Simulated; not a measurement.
This input was run:

```
crystal:
  lattice:
    - [3.668505706, 0.0, 0.0]
    - [-1.834252853, 3.1770191354, 0.0]
    - [0.0, 0.0, 11.6526800551]
  atoms:
    - { symbol: Sn, position: [0.3333333333, 0.6666666667, 0.6250803654] }
    - { symbol: Sn, position: [0.6666666667, 0.3333333333, 0.1250803654] }
    - { symbol: S, position: [0.6666666667, 0.3333333333, 0.7518804119] }
    - { symbol: S, position: [0.3333333333, 0.6666666667, 0.2518804119] }
    - { symbol: S, position: [0.0, 0.0, -0.0019587773] }
    - { symbol: S, position: [0.0, 0.0, 0.4980412227] }
basis:
  ecutwfc: 420
kpoints:
  mp_grid: { grid: [12, 12, 4] }
  band_path:
    path:
      - [[0.0, 0.0, 0.0], [0.5, 0.0, 0.0], [0.33333333, 0.33333333, 0.0], [0.0, 0.0, 0.0], [0.0, 0.0, 0.5], [0.5, 0.0, 0.5], [0.33333333, 0.33333333, 0.5], [0.0, 0.0, 0.5]]
      - [[0.5, 0.0, 0.5], [0.5, 0.0, 0.0]]
      - [[0.33333333, 0.33333333, 0.5], [0.33333333, 0.33333333, 0.0]]
    npoints: 14
hamiltonian:
  xc: pbe
  dispersion: d3bj
scf:
  occupations: { method: gaussian, width: 0.02 }
  n_extra_bands: 15
output:
  forces: true
  stress: true
  eigenvalues: true
  populations: true
  dos: { projected: true, de: 0.02, nscf_kmesh: { grid: [18, 18, 6] } }
  bader: true
  write_density: true
  write_potential: true
  elf: true
  volumetric_format: npy
```

Command:
```bash
dft run input.yaml --threads 1 --pin off --max-ram 2560MiB --backend cpu --events-out ev --progress --plain --runs-dir out
```

Predict the main features of the band structure. The path is Γ–M–K–Γ–A–L–H–A|L–M|H–K.

The bands leave a gap. The gap along this path is 1.07 eV and indirect, from the valence-band top between K and Γ to the conduction-band bottom at M; the smallest direct gap is 1.43 eV, at M. The top valence band spans 0.9 eV and the lowest conduction band 1.7 eV. The direct gaps are 2.00 eV at L, 1.43 eV at M and 2.86 eV at A.

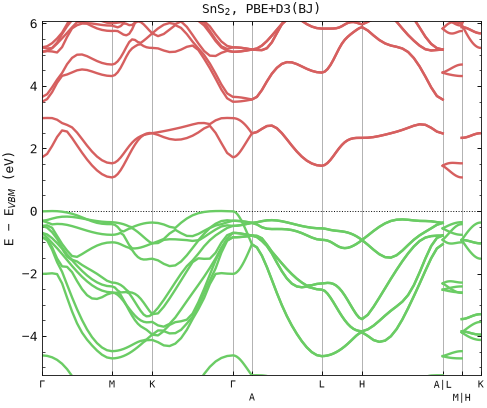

Band structure. Energies are counted from the top of the valence band.

Cost: a run of the PBE+D3(BJ) single point behind this (6 atoms in its input) took 4 min of wall time on one thread of Intel Xeon at 2.7 GHz, with a peak memory of 0.74 GiB. The host was shared with other jobs. The program was a development build.
